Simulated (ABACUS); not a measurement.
## Electronic-structure run, with input and output: Ti (part 2 of 2)

The same run, continued: Ti (Im-3m, 1 atom in the cell); Kohn-Sham DFT of a periodic cell, TPSS, SG15 ONCV 1.2 PBE, no spin polarisation (ABACUS 3.10.1); cutoff 1319.75 eV, 7×7×7 k-mesh, fermi-dirac of 0.05 eV. The structure derives from an entry of the Crystallography Open Database.

Geometry of the input (Å; fractional positions):
```
-1.6410  1.6410  1.6410
1.6410  -1.6410  1.6410
1.6410  1.6410  -1.6410
Ti 0.0000  0.0000  0.0000
```

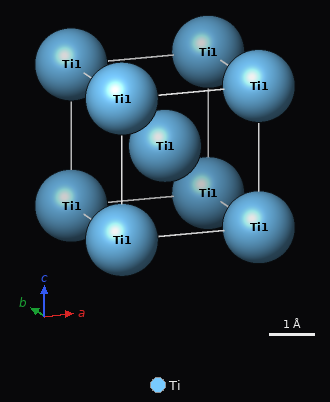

*The input geometry (spheres-only view of the cell 2 times as large as that of the calculation, set on its symmetry axes, seen slightly off an axis; atoms are numbered from 1 in the order of the input).*

What the program printed, continued:
```
----------------------------------------------------------
 E_KohnSham     -115.3301488837      -1569.1471760072
 E_Harris       -114.2679934928      -1554.6958105284
 E_Fermi        0.9352490203         12.7247157244
----------------------------------------------------------

 PW ALGORITHM --------------- ION=   1  ELEC=   3--------------------------------

 Density error is 0.000522024472437
                          Error Threshold = 0.000153093470266
----------------------------------------------------------
     Energy           Rydberg                 eV
----------------------------------------------------------
 E_KohnSham     -115.3359754151      -1569.2264500326
 E_Harris       -115.3983999412      -1570.0757792837
 E_Fermi        0.9590455933         13.0484847110
----------------------------------------------------------

 PW ALGORITHM --------------- ION=   1  ELEC=   4--------------------------------

 Density error is 8.42017841397e-05
                          Error Threshold = 4.35020393698e-06
----------------------------------------------------------
     Energy           Rydberg                 eV
----------------------------------------------------------
 E_KohnSham     -115.3371481545      -1569.2424059719
 E_Harris       -115.3092326844      -1568.8625965163
 E_Fermi        0.9583287280         13.0387312581
----------------------------------------------------------

 PW ALGORITHM --------------- ION=   1  ELEC=   5--------------------------------

 Density error is 5.32787863801e-06
                          Error Threshold = 7.01681534498e-07
----------------------------------------------------------
     Energy           Rydberg                 eV
----------------------------------------------------------
 E_KohnSham     -115.3372028465      -1569.2431500939
 E_Harris       -115.3304380245      -1569.1511099693
 E_Fermi        0.9580794027         13.0353390125
----------------------------------------------------------

 PW ALGORITHM --------------- ION=   1  ELEC=   6--------------------------------

 Density error is 3.64330518108e-07
                          Error Threshold = 4.43989886501e-08
----------------------------------------------------------
     Energy           Rydberg                 eV
----------------------------------------------------------
 E_KohnSham     -115.3372056662      -1569.2431884580
 E_Harris       -115.3356650128      -1569.2222267934
 E_Fermi        0.9580886925         13.0354654080
----------------------------------------------------------

 PW ALGORITHM --------------- ION=   1  ELEC=   7--------------------------------

 Density error is 1.12341694704e-09
                          Error Threshold = 3.0360876509e-09
----------------------------------------------------------
     Energy           Rydberg                 eV
----------------------------------------------------------
 E_KohnSham     -115.3372057732      -1569.2431899137
 E_KS(sigma->0) -115.3366579745      -1569.2357367309
 E_Harris       -115.3373128758      -1569.2446471196
 E_band         -11.9857746027       -163.0748295410
 E_one_elec     -39.9624958310       -543.7176496024
 E_Hartree      23.3554036689        317.7665689866
 E_xc           -14.2332488001       -193.6532847330
 E_Ewald        -84.4957692137       -1149.6239181993
 E_entropy(-TS) -0.0010955973        -0.0149063656
 E_descf        0.0000000000         0.0000000000
 E_exx          0.0000000000         0.0000000000
 E_Fermi        0.9580949483         13.0355505215
----------------------------------------------------------

 charge density convergence is achieved
 final etot is -1569.2431899 eV
 EFERMI = 13.035550521 eV

 STATE ENERGY(eV) AND OCCUPATIONS    NSPIN == 1
 1/5 kpoint (Cartesian) = 0.0000 0.0000 0.0000 (1961 pws)
       1       -44.2930     0.00583090
       2       -19.9284     0.00583090
       3       -19.9284     0.00583090
       4       -19.9284     0.00583090
       5        7.07910     0.00583090
       6        14.0301    1.33941e-11
       7        14.0301    1.33941e-11
       8        14.0301    1.33941e-11
       9        15.7900    6.93604e-27
      10        15.7900    6.93604e-27
      11        30.2987        0.00000
      12        30.2987        0.00000
      13        30.2987        0.00000
      14        36.0428        0.00000
      15        36.0428        0.00000
      16        39.4758        0.00000

 2/5 kpoint (Cartesian) = 0.043527 -0.043527 0.0000 (1936 pws)
       1       -44.2707      0.0699708
       2       -20.0494      0.0699708
       3       -19.9661      0.0699708
       4       -19.9290      0.0699708
       5        7.74258      0.0699708
       6        13.7369    5.66434e-08
       7        13.8911    2.59256e-09
       8        14.5200    8.93739e-15
       9        15.5289    1.54036e-23
      10        15.8142    5.12200e-26
      11        29.0818        0.00000
      12        29.9634        0.00000
      13        30.8667        0.00000
      14        34.8679        0.00000
      15        35.7862        0.00000
      16        35.8803        0.00000

 3/5 kpoint (Cartesian) = 0.087055 -0.087055 0.0000 (1930 pws)
       1       -44.2203      0.0699708
       2       -20.3144      0.0699708
       3       -20.0500      0.0699708
       4       -19.9305      0.0699708
       5        9.36891      0.0699708
       6        13.1410     0.00757594
       7        13.3660    9.42572e-05
       8        15.5548    9.17404e-24
       9        15.7853    9.12978e-26
      10        15.9309    4.96973e-27
      11        25.6399        0.00000
      12        28.0786        0.00000
      13        31.9259        0.00000
      14        32.1265        0.00000
      15        34.8264        0.00000
      16        36.5188        0.00000

 4/5 kpoint (Cartesian) = 0.13058 -0.13058 0.0000 (1922 pws)
       1       -44.1795      0.0699708
       2       -20.5207      0.0699708
       3       -20.1164      0.0699708
       4       -19.9318      0.0699708
       5        10.5041      0.0699708
       6        12.7129      0.0698607
       7        13.7467    4.65337e-08
       8        15.7643    1.39057e-25
       9        16.0967    1.80351e-28
      10        17.0672    6.71242e-37
      11        22.2784    3.65376e-82
      12        26.4968        0.00000
      13        29.5938        0.00000
      14        32.5648        0.00000
      15        35.0396        0.00000
      16        37.7914        0.00000

 5/5 kpoint (Cartesian) = 0.043527 0.043527 -0.087055 (1941 pws)
       1       -44.2343       0.139942
       2       -20.2298       0.139942
       3       -20.0126       0.139942
       4       -19.9568       0.139942
       5        8.92411       0.139942
       6        13.3514    0.000252176
       7        13.3901    0.000116339
       8        15.3169    2.13784e-21
       9        15.4957    5.98413e-23
      10        16.0012    2.43500e-27
      11        27.4301        0.00000
      12        27.9661        0.00000
      13        31.6110        0.00000
      14        31.8472        0.00000
      15        35.1710        0.00000
      16        37.4242        0.00000

------------------------------------------------------------------------------------------
 TOTAL-FORCE (eV/Angstrom)
------------------------------------------------------------------------------------------
                       Ti1         0.0000000000         0.0000000000         0.0000000000
------------------------------------------------------------------------------------------

----------------------------------------------------------------
 TOTAL-STRESS (KBAR)
----------------------------------------------------------------
       -36.2011202777         0.0000000000         0.0000000000
         0.0000000000       -36.2011202777        -0.0000000000
        -0.0000000000        -0.0000000000       -36.2011202777
----------------------------------------------------------------
 TOTAL-PRESSURE: -36.201120 KBAR

 --------------------------------------------
 !FINAL_ETOT_IS -1569.2431899136743141 eV
 --------------------------------------------
```

Standard output:
```
ABACUS v3.10.1

               Atomic-orbital Based Ab-initio Computation at UStc

 dft_functional readin is: MGGA_X_TPSS+MGGA_C_TPSS
 dft_functional in pseudopot file is: PBE
 Please make sure this is what you need

%%%%%%%%%%%%%%%%%%%%%%%%%%%%%%%%%%%%%%%%%%%%%%%%%%%%%%%%%%%%%%%%%%%%%%%%%%%%%%%%%%%%%%%%%%%%%%%%%%%%%%%%%
 Warning: the number of valence electrons in pseudopotential > 4 for Ti: [Ar] 3d2 4s2
 Pseudopotentials with additional electrons can yield (more) accurate outcomes, but may be less efficient.
 If you're confident that your chosen pseudopotential is appropriate, you can safely ignore this warning.
%%%%%%%%%%%%%%%%%%%%%%%%%%%%%%%%%%%%%%%%%%%%%%%%%%%%%%%%%%%%%%%%%%%%%%%%%%%%%%%%%%%%%%%%%%%%%%%%%%%%%%%%%

 UNIFORM GRID DIM        : 36 * 36 * 36
 UNIFORM GRID DIM(BIG)   : 36 * 36 * 36
func,idMGGA_X_TPSS 202
func,idMGGA_C_TPSS 231
 ---------------------------------------------------------
 Self-consistent calculations for electrons
 ---------------------------------------------------------
 SPIN    KPOINTS         PROCESSORS  THREADS
 1       20              4           4
 ---------------------------------------------------------
 Use plane wave basis
 ---------------------------------------------------------
 ELEMENT NATOM       XC
 Ti      1
 ---------------------------------------------------------
 Initial plane wave basis and FFT box
 ---------------------------------------------------------
 -------------------------------------------
 SELF-CONSISTENT :
 -------------------------------------------
 START CHARGE      : atomic
 ITER       ETOT/eV          EDIFF/eV         DRHO         DKIN
 DA1     -1.56857832e+03   0.00000000e+00   1.0034e-01   5.1111e-01
 DA2     -1.56914718e+03  -5.68851410e-01   1.8371e-02   2.4222e-01
 DA3     -1.56922645e+03  -7.92740254e-02   5.2202e-04   1.6880e-01
 DA4     -1.56924241e+03  -1.59559393e-02   8.4202e-05   3.5418e-02
 DA5     -1.56924315e+03  -7.44122034e-04   5.3279e-06   7.9668e-03
 DA6     -1.56924319e+03  -3.83640932e-05   3.6433e-07   1.8992e-04
 DA7     -1.56924319e+03  -1.45568660e-06   1.1234e-09   1.5563e-04
----------------------------------------------------------------
 TOTAL-STRESS (KBAR)
----------------------------------------------------------------
       -36.2011202777         0.0000000000         0.0000000000
         0.0000000000       -36.2011202777        -0.0000000000
        -0.0000000000        -0.0000000000       -36.2011202777
----------------------------------------------------------------
 TOTAL-PRESSURE: -36.201120 KBAR
```

Summary:

| quantity | value |
| --- | --- |
| outcome | converged |
| space group (tolerance 0.01 Å) | Im-3m (229) |
| electrons treated | 12 |
| free energy | −1569.2432 eV |
| Fermi energy of the self-consistent step | 13.036 eV |
| gap on the k-point mesh | none (metallic) |
| pressure | −3.62 GPa |
| largest force (length of the vector) | under 0.001 eV/Å |
| hardware | 4 threads of Intel Xeon @ 3.00GHz (Skylake/Cascade Lake), 12 GiB of memory available, shared host |
